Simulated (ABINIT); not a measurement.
**Optical-spectrum calculation of PtS$_{2}$ (part 2 of 2)**

The same run, continued: PtS$_{2}$ (3 atoms in the cell); Kohn-Sham DFT of a periodic cell, LDA, PseudoDojo NC SR LDA v0.4.1 standard, no spin polarisation (ABINIT 10.8.3); cutoff 952.4 eV, 10×10×6 k-mesh, fixed occupations. The structure derives from an entry of the Crystallography Open Database.

Geometry of the input (Å; fractional positions):
```
3.5432  0.0000  0.0000
-1.7716  3.0685  0.0000
0.0000  0.0000  5.0388
Pt 0.0000  0.0000  0.0000
S  0.6667  0.3333  0.7730
S  0.3333  0.6667  0.2270
```

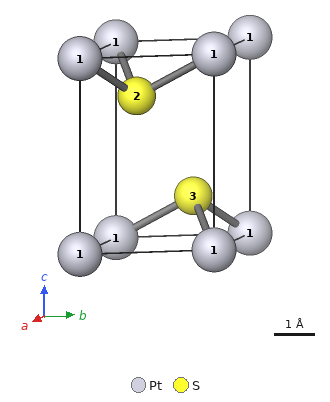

Fig. 1: The structure as given in the input (ball-and-stick view of the cell of the calculation, seen at an oblique angle; atoms are numbered from 1 in the order of the input). An atom can appear more than once, as a periodic image.

Log, continued
```
     iter   Etot(hartree)      deltaE(h)  residm     vres2
 ETOT  1  -151.91672528445    -1.519E+02 1.924E-01 3.155E+03
 ETOT  2  -151.16193192496     7.548E-01 5.917E-02 1.099E+04
 ETOT  3  -152.68846166451    -1.527E+00 1.839E-02 8.478E+02
 ETOT  4  -152.82297419597    -1.345E-01 3.607E-02 1.782E+02
 ETOT  5  -152.82745461602    -4.480E-03 2.944E-03 1.461E+02
 ETOT  6  -152.84755221753    -2.010E-02 2.422E-03 7.753E+00
 ETOT  7  -152.84861842743    -1.066E-03 4.440E-04 2.223E+00
 ETOT  8  -152.84900398564    -3.856E-04 4.658E-04 1.324E-02
 ETOT  9  -152.84901992855    -1.594E-05 9.712E-05 1.679E-03
 ETOT 10  -152.84902395959    -4.031E-06 8.774E-05 2.565E-03
 ETOT 11  -152.84902552817    -1.569E-06 1.668E-05 1.317E-03
 ETOT 12  -152.84902620930    -6.811E-07 1.291E-05 5.505E-05
 ETOT 13  -152.84902640692    -1.976E-07 2.411E-06 5.377E-05
 ETOT 14  -152.84902648454    -7.762E-08 2.009E-06 4.495E-06
 ETOT 15  -152.84902651253    -2.799E-08 3.591E-07 6.849E-06
 ETOT 16  -152.84902652437    -1.184E-08 3.109E-07 1.386E-06
 ETOT 17  -152.84902652881    -4.437E-09 5.490E-08 1.087E-07
 ETOT 18  -152.84902653046    -1.650E-09 4.777E-08 2.551E-07
 ETOT 19  -152.84902653113    -6.744E-10 8.275E-09 2.199E-09
 ETOT 20  -152.84902653139    -2.555E-10 7.416E-09 1.229E-08
 ETOT 21  -152.84902653148    -9.049E-11 1.252E-09 1.531E-10
 ETOT 22  -152.84902653152    -4.002E-11 1.132E-09 4.563E-10
 ETOT 23  -152.84902653154    -1.648E-11 1.900E-10 5.692E-11
 ETOT 24  -152.84902653154    -2.643E-12 1.728E-10 1.058E-10
 ETOT 25  -152.84902653154    -3.922E-12 2.897E-11 1.443E-10
 ETOT 26  -152.84902653154    -5.684E-13 2.661E-11 2.895E-10
 ETOT 27  -152.84902653155    -4.178E-12 4.239E-12 2.837E-11
 ETOT 28  -152.84902653154     4.007E-12 4.053E-12 8.333E-12
 ETOT 29  -152.84902653154    -4.832E-13 6.169E-13 2.706E-11
 ETOT 30  -152.84902653155    -3.524E-12 6.050E-13 1.367E-11
 ETOT 31  -152.84902653154     5.230E-12 8.628E-14 4.647E-11
 ETOT 32  -152.84902653155    -3.837E-12 9.594E-14 6.584E-12
 ETOT 33  -152.84902653154     2.530E-12 1.053E-14 3.419E-11
 ETOT 34  -152.84902653154     1.222E-12 1.205E-14 2.843E-11
 ETOT 35  -152.84902653154     2.075E-12 1.460E-15 2.109E-11
 ETOT 36  -152.84902653154    -4.633E-12 2.033E-15 1.428E-12
 ETOT 37  -152.84902653155    -5.457E-12 1.545E-16 5.800E-12
 ETOT 38  -152.84902653154     7.276E-12 2.582E-16 1.760E-14

 At SCF step   38       vres2   =  1.76E-14 < tolvrs=  1.00E-12 =>converged.

 Cartesian components of stress tensor (hartree/bohr^3)
  sigma(1 1)= -8.76702374E-05  sigma(3 2)=  0.00000000E+00
  sigma(2 2)= -8.76702374E-05  sigma(3 1)=  0.00000000E+00
  sigma(3 3)= -7.88783832E-05  sigma(2 1)=  0.00000000E+00

--- !ResultsGS
iteration_state: {dtset: 1, }
comment   : Summary of ground state results
lattice_vectors:
- [  6.6956776,   0.0000000,   0.0000000, ]
- [ -3.3478388,   5.7986269,   0.0000000, ]
- [  0.0000000,   0.0000000,   9.5219520, ]
lattice_lengths: [   6.69568,    6.69568,    9.52195, ]
lattice_angles: [ 90.000,  90.000, 120.000, ] # degrees, (23, 13, 12)
lattice_volume:   3.6969680E+02
convergence: {deltae:  7.276E-12, res2:  1.760E-14, residm:  2.582E-16, diffor: null, }
etotal    :  -1.52849027E+02
entropy   :   0.00000000E+00
fermie    :   2.77846609E-01
cartesian_stress_tensor: # hartree/bohr^3
- [ -8.76702374E-05,   0.00000000E+00,   0.00000000E+00, ]
- [  0.00000000E+00,  -8.76702374E-05,   0.00000000E+00, ]
- [  0.00000000E+00,   0.00000000E+00,  -7.88783832E-05, ]
pressure_GPa:   2.4931E+00
xred      :
- [  0.0000E+00,   0.0000E+00,   0.0000E+00, Pt]
- [  6.6667E-01,   3.3333E-01,   7.7300E-01,  S]
- [  3.3333E-01,   6.6667E-01,   2.2700E-01,  S]
cartesian_forces: # hartree/bohr
- [  2.68097857E-29,   7.73931848E-29,  -0.00000000E+00, ]
- [  1.87668500E-28,  -2.01222281E-28,  -1.53384662E-02, ]
- [ -2.14478285E-28,   1.23829096E-28,   1.53384662E-02, ]
force_length_stats: {min:   8.19052481E-29, max:   1.53384662E-02, mean:   1.02256441E-02, }
...

 Integrated electronic density in atomic spheres:
 ------------------------------------------------
 Atom  Sphere_radius  Integrated_density
    1        2.00000         14.49627110
    2        2.00000          3.90378636
    3        2.00000          3.90378636
================================================================================

 ----iterations are completed or convergence reached----

 Mean square residual over all n,k,spin=   45.864E-19; max=  25.816E-17
 reduced coordinates (array xred) for    3 atoms
       0.000000000000      0.000000000000      0.000000000000
       0.666666666667      0.333333333333      0.773000000000
       0.333333333333      0.666666666667      0.227000000000
 rms dE/dt=  6.8850E-02; max dE/dt=  1.4605E-01; dE/dt below (all hartree)
    1       0.000000000000      0.000000000000      0.000000000000
    2      -0.000000000000      0.000000000000      0.146052139037
    3       0.000000000000     -0.000000000000     -0.146052139037

 cartesian coordinates (angstrom) at end:
    1      0.00000000000000     0.00000000000000     0.00000000000000
    2      1.77160000000000     1.02283373690000     3.89499240000000
    3     -0.00000000000000     2.04566747380000     1.14380760000000

 cartesian forces (hartree/bohr) at end:
    1      0.00000000000000     0.00000000000000    -0.00000000000000
    2      0.00000000000000    -0.00000000000000    -0.01533846620817
    3     -0.00000000000000     0.00000000000000     0.01533846620817
 frms,max,avg= 7.2306223E-03 1.5338466E-02   0.000E+00  0.000E+00  0.000E+00 h/b

 cartesian forces (eV/Angstrom) at end:
    1      0.00000000000000     0.00000000000000    -0.00000000000000
    2      0.00000000000000    -0.00000000000000    -0.78873564487499
    3     -0.00000000000000     0.00000000000000     0.78873564487499
 frms,max,avg= 3.7181355E-01 7.8873564E-01   0.000E+00  0.000E+00  0.000E+00 e/A
 length scales=  1.889726125908  1.889726125908  1.889726125908 bohr
              =  1.000000000000  1.000000000000  1.000000000000 angstroms
 Fermi (or HOMO) energy (hartree) =   0.27785   Average Vxc (hartree)=  -0.41597
 Eigenvalues (hartree) for nkpt=  66  k points:
 kpt#   1, nband= 15, wtk=  0.00333, kpt=  0.0000  0.0000  0.0833 (reduced coord)
  -3.38849   -1.70183   -1.70183   -1.69536   -0.29343   -0.17447    0.01746    0.01746
   0.02513    0.13042    0.13042    0.21060    0.23554    0.23554    0.27051
 prteigrs : prtvol=0 or 1, do not print more k-points.

--- !EnergyTerms
iteration_state     : {dtset: 1, }
comment             : Components of total free energy in Hartree
kinetic             :  4.50184842187703E+01
hartree             :  4.46940187681093E+01
xc                  : -3.00242432124958E+01
Ewald energy        : -8.93083634650549E+01
psp_core            :  3.55634344824349E+00
local_psp           : -1.37724039739470E+02
non_local_psp       :  1.09387734503555E+01
total_energy        : -1.52849026531542E+02
total_energy_eV     : -4.15923389827199E+03
band_energy         : -1.55698537719722E+01
...

 Cartesian components of stress tensor (hartree/bohr^3)
  sigma(1 1)= -8.76702374E-05  sigma(3 2)=  0.00000000E+00
  sigma(2 2)= -8.76702374E-05  sigma(3 1)=  0.00000000E+00
  sigma(3 3)= -7.88783832E-05  sigma(2 1)=  0.00000000E+00

-Cartesian components of stress tensor (GPa)         [Pressure=  2.4931E+00 GPa]
- sigma(1 1)= -2.57934743E+00  sigma(3 2)=  0.00000000E+00
- sigma(2 2)= -2.57934744E+00  sigma(3 1)=  0.00000000E+00
- sigma(3 3)= -2.32068216E+00  sigma(2 1)=  0.00000000E+00

================================================================================
== DATASET  2 ==================================================================

--- !DatasetInfo
iteration_state: {dtset: 2, }
dimensions: {natom: 3, nkpt: 66, mband: 31, nsppol: 1, nspinor: 1, nspden: 1, mpw: 3677, }
cutoff_energies: {ecut:  35.0, pawecutdg:  -1.0, }
electrons: {nelect:   3.00000000E+01, charge:   0.00000000E+00, occopt:   1.00000000E+00, tsmear:   1.00000000E-02, }
meta: {optdriver: 0, ionmov: 0, optcell: 0, iscf: -2, paral_kgb: 0, }
...

 mkfilename : getden/=0, take file _DEN from output of DATASET   1.

 Exchange-correlation functional for the present dataset will be:
  LDA: Perdew-Wang 92 LSD fit to Ceperley-Alder data - ixc=7
  J.P.Perdew and Y.Wang, PRB 45, 13244 (1992)

 Real(R)+Recip(G) space primitive vectors, cartesian coordinates (Bohr,Bohr^-1):
 R(1)=  6.6956776  0.0000000  0.0000000  G(1)=  0.1493501  0.0862273  0.0000000
 R(2)= -3.3478388  5.7986269  0.0000000  G(2)=  0.0000000  0.1724546  0.0000000
 R(3)=  0.0000000  0.0000000  9.5219520  G(3)=  0.0000000  0.0000000  0.1050205
 Unit cell volume ucvol=  3.6969680E+02 bohr^3
 Angles (23,13,12)=  9.00000000E+01  9.00000000E+01  1.20000000E+02 degrees

 getcut: wavevector=  0.0000  0.0000  0.0000  ngfft=  36  36  54
         ecut(hartree)=     35.000   => boxcut(ratio)=   2.01887
--------------------------------------------------------------------------------

================================================================================
 Non-SCF case, kpt    1 (  0.00000  0.00000  0.08333), residuals and eigenvalues=
  3.37E-13  4.65E-13  7.78E-13  7.96E-13  7.88E-13  1.16E-13  5.53E-13  1.89E-13
  1.62E-13  2.82E-13  2.00E-13  2.84E-13  2.95E-13  6.41E-13  2.50E-13  6.20E-13
  2.51E-13  6.23E-13  4.14E-13  6.39E-13  3.71E-13  5.99E-13  4.19E-13  2.97E-13
  7.39E-13  7.84E-13  3.43E-13  9.68E-13  2.83E-11  1.06E-10  1.12E-11
 -3.3885E+00 -1.7018E+00 -1.7018E+00 -1.6954E+00 -2.9343E-01 -1.7447E-01
  1.7458E-02  1.7458E-02  2.5130E-02  1.3042E-01  1.3042E-01  2.1060E-01
  2.3554E-01  2.3554E-01  2.7051E-01  3.6810E-01  3.6810E-01  4.4776E-01
  4.8424E-01  5.6166E-01  5.6166E-01  7.0335E-01  7.3336E-01  7.3336E-01
  7.5685E-01  7.5685E-01  7.7921E-01  7.9664E-01  7.9664E-01  8.3333E-01
  8.3662E-01
 prteigrs : prtvol=0 or 1, do not print more k-points.

--- !ResultsGS
iteration_state: {dtset: 2, }
comment   : Summary of ground state results
lattice_vectors:
- [  6.6956776,   0.0000000,   0.0000000, ]
- [ -3.3478388,   5.7986269,   0.0000000, ]
- [  0.0000000,   0.0000000,   9.5219520, ]
lattice_lengths: [   6.69568,    6.69568,    9.52195, ]
lattice_angles: [ 90.000,  90.000, 120.000, ] # degrees, (23, 13, 12)
lattice_volume:   3.6969680E+02
convergence: {deltae:  0.000E+00, res2:  0.000E+00, residm:  9.997E-13, diffor:  0.000E+00, }
etotal    :  -1.52849027E+02
entropy   :   0.00000000E+00
fermie    :   2.77846609E-01
cartesian_stress_tensor: null
pressure_GPa: null
xred      :
- [  0.0000E+00,   0.0000E+00,   0.0000E+00, Pt]
- [  6.6667E-01,   3.3333E-01,   7.7300E-01,  S]
- [  3.3333E-01,   6.6667E-01,   2.2700E-01,  S]
cartesian_forces: null
force_length_stats: {min: null, max: null, mean: null, }
...

 Integrated electronic density in atomic spheres:
 ------------------------------------------------
 Atom  Sphere_radius  Integrated_density
    1        2.00000         14.49627110
    2        2.00000          3.90378636
    3        2.00000          3.90378636
================================================================================

 ----iterations are completed or convergence reached----

 Mean square residual over all n,k,spin=   51.336E-14; max=  99.967E-14
 reduced coordinates (array xred) for    3 atoms
       0.000000000000      0.000000000000      0.000000000000
       0.666666666667      0.333333333333      0.773000000000
       0.333333333333      0.666666666667      0.227000000000

 cartesian coordinates (angstrom) at end:
    1      0.00000000000000     0.00000000000000     0.00000000000000
    2      1.77160000000000     1.02283373690000     3.89499240000000
    3     -0.00000000000000     2.04566747380000     1.14380760000000
 length scales=  1.889726125908  1.889726125908  1.889726125908 bohr
              =  1.000000000000  1.000000000000  1.000000000000 angstroms
 Eigenvalues (hartree) for nkpt=  66  k points:
 kpt#   1, nband= 31, wtk=  0.00333, kpt=  0.0000  0.0000  0.0833 (reduced coord)
  -3.38849   -1.70183   -1.70183   -1.69536   -0.29343   -0.17447    0.01746    0.01746
   0.02513    0.13042    0.13042    0.21060    0.23554    0.23554    0.27051    0.36810
   0.36810    0.44776    0.48424    0.56166    0.56166    0.70335    0.73336    0.73336
   0.75685    0.75685    0.77921    0.79664    0.79664    0.83333    0.83662
 prteigrs : prtvol=0 or 1, do not print more k-points.

================================================================================
== DATASET  3 ==================================================================

--- !DatasetInfo
iteration_state: {dtset: 3, }
dimensions: {natom: 3, nkpt: 66, mband: 27, nsppol: 1, nspinor: 1, nspden: 1, mpw: 3677, }
cutoff_energies: {ecut:  35.0, pawecutdg:  -1.0, }
electrons: {nelect:   3.00000000E+01, charge:   0.00000000E+00, occopt:   1.00000000E+00, tsmear:   1.00000000E-02, }
meta: {optdriver: 8, wfk_task: 7, }
...

 mkfilename : getwfk/=0, take file _WFK from output of DATASET   2.

 Exchange-correlation functional for the present dataset will be:
  LDA: Perdew-Wang 92 LSD fit to Ceperley-Alder data - ixc=7
  J.P.Perdew and Y.Wang, PRB 45, 13244 (1992)

--------------------------------------------------------------------------------

 Computation of velocity matrix elements (DDK)

 Parameters extracted from the Abinit header:
    ecut:     35.0
    nkpt:    600
    mband:   31
    nsppol:  1
    nspinor: 1
    useylm:  0
    inclvkb: 2
    bmin: 1, bmax: 31
    Computing diagonal and off-diagonal matrix elements
    Between band index bmin: 1, bmax: 31

== END DATASET(S) ==============================================================
================================================================================

 -outvars: echo values of variables after computation  --------
            acell      1.8897261259E+00  1.8897261259E+00  1.8897261259E+00 Bohr
           etotal1    -1.5284902653E+02
           etotal3     0.0000000000E+00
            fcart1     2.6809785658E-29  7.7393184834E-29 -0.0000000000E+00
                       1.8766849961E-28 -2.0122228057E-28 -1.5338466208E-02
                      -2.1447828527E-28  1.2382909573E-28  1.5338466208E-02
            fcart3     0.0000000000E+00  0.0000000000E+00  0.0000000000E+00
                       0.0000000000E+00  0.0000000000E+00  0.0000000000E+00
                       0.0000000000E+00  0.0000000000E+00  0.0000000000E+00
            rprim      3.5432000000E+00  0.0000000000E+00  0.0000000000E+00
                      -1.7716000000E+00  3.0685012107E+00  0.0000000000E+00
                       0.0000000000E+00  0.0000000000E+00  5.0388000000E+00
           strten1    -8.7670237353E-05 -8.7670237421E-05 -7.8878383247E-05
                       0.0000000000E+00  0.0000000000E+00  0.0000000000E+00
           strten3     0.0000000000E+00  0.0000000000E+00  0.0000000000E+00
                       0.0000000000E+00  0.0000000000E+00  0.0000000000E+00
           xangst      0.0000000000E+00  0.0000000000E+00  0.0000000000E+00
                       1.7716000000E+00  1.0228337369E+00  3.8949924000E+00
                      -3.0056425965E-16  2.0456674738E+00  1.1438076000E+00
             xred      0.0000000000E+00  0.0000000000E+00  0.0000000000E+00
                       6.6666666667E-01  3.3333333333E-01  7.7300000000E-01
                       3.3333333333E-01  6.6666666667E-01  2.2700000000E-01
 Calculation completed.
```

Results in brief

- outcome: converged
- space group (tolerance 0.01 Å): P-3m1 (164)
- electrons treated: 30
- free energy: −4159.2339 eV
- Fermi energy: 7.561 eV
- pressure: 2.49 GPa
- largest force (length of the vector): 0.789 eV/Å
- hardware: 1 thread of AMD EPYC (Zen 5), 32 GiB of memory available, shared host

Points of doubt noted for this run: cutoff too low for stress. Spin–orbit coupling is left out, which matters for Pt.
